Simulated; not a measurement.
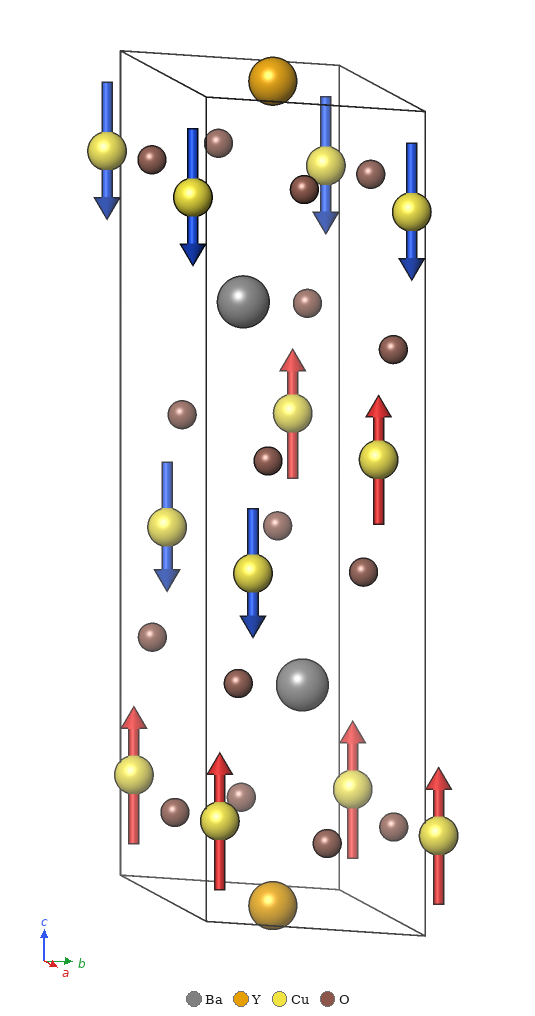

We look at a spheres-only model of the crystal slightly off an axis. Atoms at the boundary of the cell (the run's own, in a reduced setting) (the box) are drawn once for each face, edge or corner they touch. Arrows are the site magnetic moments above 0.25 μB (those induced on non-metal atoms are left out); longer means larger, and red and blue are up and down (without spin-orbit coupling the axis itself is arbitrary).

This is the lowest state found for Ba2YCu4O8. Theory: DFT, PAW plane waves, PBE+U. Numerical settings: a plane-wave cutoff of 420 eV, k-points about 0.33 Å⁻¹ apart, Fermi-Dirac smearing of 0.032 eV, U_eff = 5.53 eV on Cu d, U_eff = 5.14 eV on O p, collinear spins.

How are the moments ordered?

Antiferromagnetic (within this cell). Site moments: 2 Cu +0.5 to +0.7 μB and 2 Cu −0.5 to −0.7 μB. The net spin moment of the whole cell is 0.0 μB.

About the cell: it is a measured structure from the Crystallography Open Database, scaled to 102.4 % of the listed volume, and it is unrelaxed. It was run through an electronic-structure code as a DFT input.

The run behind this (15 atoms in its input) took 3.9 min (wall time) on 2 threads (processor not recorded). The program was a development build.
